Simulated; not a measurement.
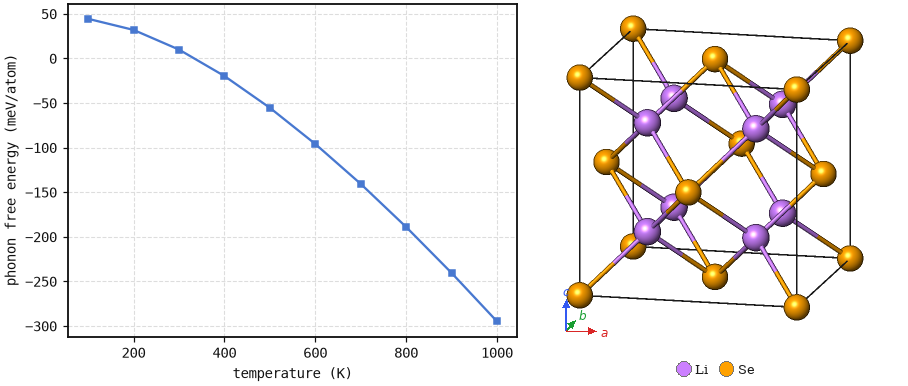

The plot gives the computed phonon free energy against temperature for Li₂Se, space group Fm-3m (No. 225). The conventional cell is drawn beside the plot.

Cell as given: a = 4.205 Å, b = 4.205 Å, c = 4.205 Å, α = 60.00°, β = 60.00°, γ = 60.00°; 3 atoms.

Computed with an electronic-structure code: plane-wave density functional theory, PAW datasets, Gaussian smearing 0.05 eV: harmonic lattice thermodynamics at fixed volume from displacements in the supercell given. Level: PBEsol, no spin polarisation.

PAW set soft_2; wave cutoff 420 eV; symmetry use detected; k mesh of unit cell 8×8×8; supercell (2, 2, 2).

> How does the phonon free energy vary with temperature?

It falls from 44 meV/atom at temperature 100 K to −295 meV/atom at 1000 K.

> What does the calculation give for the zero point phonon energy?

47 meV/atom.

The computed values:

| temperature (K) | phonon free energy (meV/atom) |
| --- | --- |
| 100 | 44 |
| 200 | 32 |
| 300 | 10 |
| 400 | −20 |
| 500 | −55 |
| 600 | −96 |
| 700 | −141 |
| 800 | −189 |
| 900 | −240 |
| 1000 | −295 |

Run time: the PBEsol phonon run behind this took 1.7 min of wall time on 4 threads of Intel Xeon at 2.5 GHz (Skylake/Cascade Lake), with a peak memory of 1.6 GiB. The host was shared, so the time is rough. The program was a development build.
